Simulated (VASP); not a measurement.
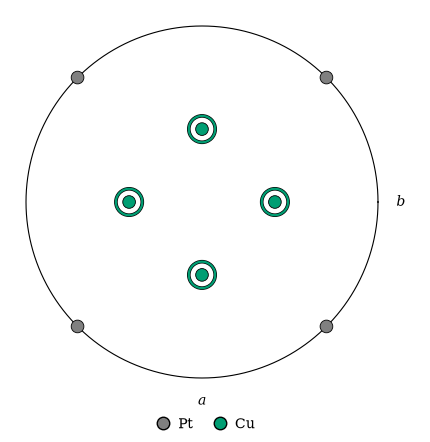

For Cu3Pt, coordinates from a relaxation with VASP Kohn-Sham DFT of a periodic cell, r2SCAN, VASP PAW PBE potentials, recommended in VASP 6.6.1: directions from one copper atom at (1/2, 1/2, 0) to its bonded neighbours, in stereographic projection down c (filled: above the plane of the page or in it, open: below). Geometry calculated from the standardised cell; symmetry tolerance 0.002 Å.

Neighbours are counted up to 2.92 Å for Pt, 2.92 Å for Cu.

```cif
data_structure
_symmetry_space_group_name_H-M 'P 1'
_symmetry_Int_Tables_number 1
_cell_length_a 3.6875
_cell_length_b 3.6875
_cell_length_c 3.6875
_cell_angle_alpha 90.000
_cell_angle_beta 90.000
_cell_angle_gamma 90.000
_cell_volume 50.14
loop_
_atom_site_label
_atom_site_type_symbol
_atom_site_fract_x
_atom_site_fract_y
_atom_site_fract_z
_atom_site_occupancy
Pt1 Pt 0.00000 0.00000 0.00000 1
Cu1 Cu 0.50000 0.50000 0.00000 1
Cu2 Cu 0.50000 0.00000 0.50000 1
Cu3 Cu 0.00000 0.50000 0.50000 1
```

Q: How many neighbours are there, and at what angles?

A: 12: 4 Pt at 2.61 Å, 8 Cu at 2.61 Å. Angles between bonds: 60° (24×), 90° (12×), 120° (24×), 180° (6×).

Q: What is the site's symmetry in the crystal?

A: Point group 4/mmm (D4h), order 16: one fourfold axis, four twofold axes, five mirror planes, an inversion centre. In Pm-3m, No. 221 this is Wyckoff position 3c.

Time and hardware: the r2SCAN cell relaxation behind this (4 atoms in its input) took 3.5 min (wall time) on 2 MPI ranks of Intel Xeon Platinum 8375C (Ice Lake). Launch command: `mpirun -np 2 vasp_std > vasp.out`. The host was shared with other jobs, which can slow a run.
